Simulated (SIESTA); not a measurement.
**AgI: 7 runs along one coordinate**

System: AgI (Fm-3m, 2 atoms in the cell).
Method: Kohn-Sham DFT of a periodic cell, PBE, PseudoDojo 0.4 standard, converted to PSML, no spin polarisation (SIESTA 5.4.2).

The 7 runs differ only in the geometry, by an even scaling of the cell at fixed fractional positions. The structure derives from a Materials Project entry.

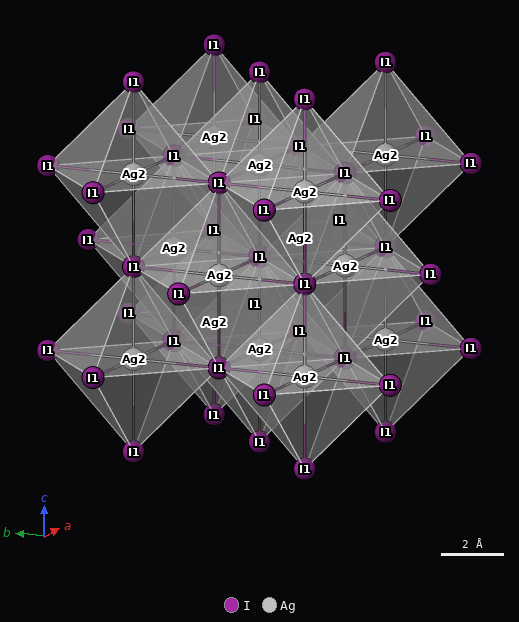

Figure 1. The structure of run 4 (polyhedral view of the cell 4 times as large as that of the calculation, set on its symmetry axes, seen at an oblique angle; polyhedra are completed across the faces of the cell; atoms are numbered from 1 in the order of the input).

**Input of run 4**
```
SystemName                      AgI
SystemLabel                     AgI
NumberOfSpecies                 2
NumberOfAtoms                   2
%block ChemicalSpeciesLabel
  1  53 I
  2  47 Ag
%endblock ChemicalSpeciesLabel

LatticeConstant                 1.0 Ang
%block LatticeVectors
     0.0000000000     3.0845000000     3.0845000000
     3.0845000000     0.0000000000     3.0845000000
     3.0845000000     3.0845000000     0.0000000000
%endblock LatticeVectors
AtomicCoordinatesFormat         Ang
%block AtomicCoordinatesAndAtomicSpecies
     3.0845000000     3.0845000000     3.0845000000  1
     0.0000000000     0.0000000000     0.0000000000  2
%endblock AtomicCoordinatesAndAtomicSpecies

%block kgrid.MonkhorstPack
    8   0   0  0.0
    0   8   0  0.0
    0   0   8  0.0
%endblock kgrid.MonkhorstPack
XC.Functional                   GGA
XC.Authors                      PBE
PAO.BasisSize                   DZP
PAO.EnergyShift                 0.002 Ry
Mesh.Cutoff                     800 Ry
OccupationFunction              FD
ElectronicTemperature           0.05 eV
MaxSCFIterations                120
SCF.MustConverge                false
SCF.Mixer.Method                Pulay
SCF.Mixer.Weight                0.25
SCF.Mixer.History               8
SCF.DM.Tolerance                5.0e-05
SCF.H.Tolerance                 1.0e-03 eV
WriteForces                     true
Charge.Mulliken                 end
Charge.Hirshfeld                end
Charge.Voronoi                  end
SaveRho                         true
SaveElectrostaticPotential      true
```

Command:
```bash
siesta < AgI.fdf > AgI.out 2>&1
```

Run 3 has the same physical settings and fractional positions; its lattice vectors (Å) are:
```
   0.000000    3.063798    3.063798
   3.063798    0.000000    3.063798
   3.063798    3.063798    0.000000
```

**Results, with one run withheld**

| run | volume per atom (Å³) | free energy per atom, from the lowest run given (meV) | pressure (GPa) | gap on the mesh (eV) |
| --- | --- | --- | --- | --- |
| 1 | 27.586 | 18.54 | 3.11 | 0.70 |
| 2 | 28.173 | 9.04 | 2.09 | 0.77 |
| 3 | 28.759 | ? | ? | ? |
| 4 | 29.346 | 0.29 | 0.44 | 0.88 |
| 5 | 29.933 | 0.00 | −0.26 | 0.94 |
| 6 | 30.520 | 2.16 | −0.89 | 0.99 |
| 7 | 31.107 | 6.41 | −1.41 | 1.03 |

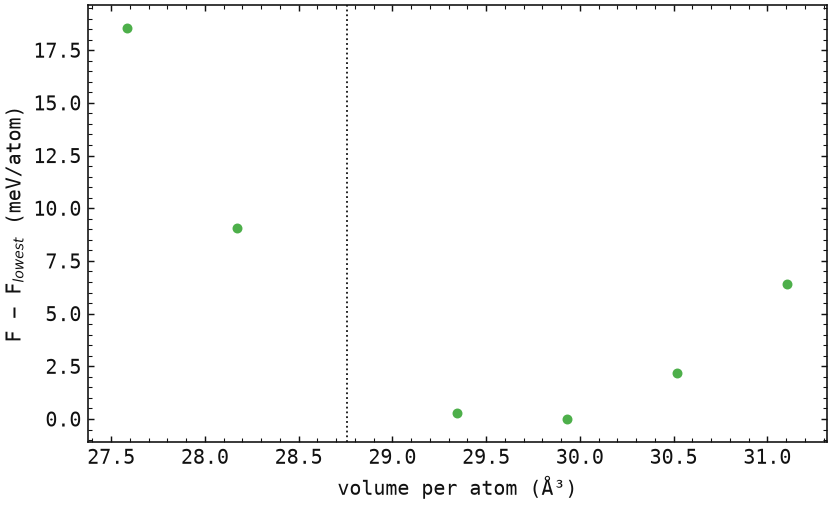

Figure 2. Free energy per atom of the runs given; the dotted line marks run 3.

Fit the runs given and predict run 3.

A cubic polynomial in V^(−2/3) (the Birch–Murnaghan form), fitted to the 6 runs given, misses them by at most 0.06 meV per atom. With x = V^(−2/3) − 0.10498 Å⁻², it reads F = 0.109 + 892.95 x + 6.6877e+05 x² + 5.2433e+06 x³ (meV per atom). At run 3 it gives 3.13 meV per atom, and the run itself gives 3.21. The slope of the fit gives a pressure −dF/dV of 1.19 GPa there, and the run prints 1.19 GPa. The fit has its minimum at 29.684 Å³ per atom, where V d²F/dV² gives 34.4 GPa: the bulk modulus at this level, since symmetry fixes the shape and the positions. The gap on the mesh goes, without turning, from 0.70 eV in run 1 to 1.03 eV in run 7; run 3 has 0.83 eV. These are gaps of this functional on this mesh, which can miss the band edges; they aren't the measured gap.

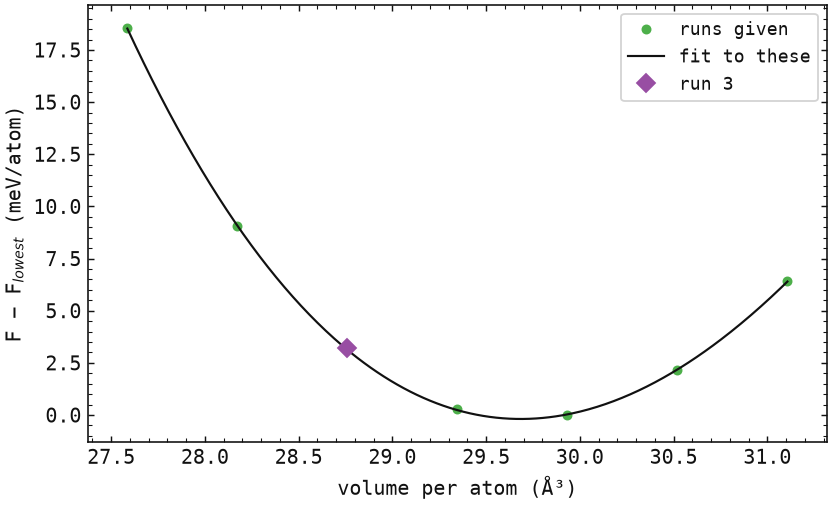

Figure 3. The fit and the withheld run.

**Some lines of the output (run 3)**
```
[...]
outcell: Cell volume (Ang**3)        :     57.5189
stepf: Fermi-Dirac step function
siesta: Etot    =     -4568.938801
siesta: FreeEng =     -4568.939024
        iscf     Eharris(eV)        E_KS(eV)     FreeEng(eV)     dDmax    Ef(eV) dHmax(eV)
siesta: E_KS(eV) =            -4570.1734
siesta: E_KS - E_eggbox =     -4570.1734
siesta: Etot    =     -4570.173388
siesta: FreeEng =     -4570.173395
siesta:         Fermi =      -4.222072
siesta: Cell volume =         57.518877 Ang**3
    Orbital volume contribution        =           2.017558 eV
```

Notes: With a small basis of atomic orbitals these values can differ much from converged plane-wave results.

Time and hardware: 7 timed runs behind this (PBE single point; inputs of 2 atoms) took 26 to 31 s of wall time each (median 28 s), on one thread of Arm Neoverse V1. The hosts were shared with other jobs.
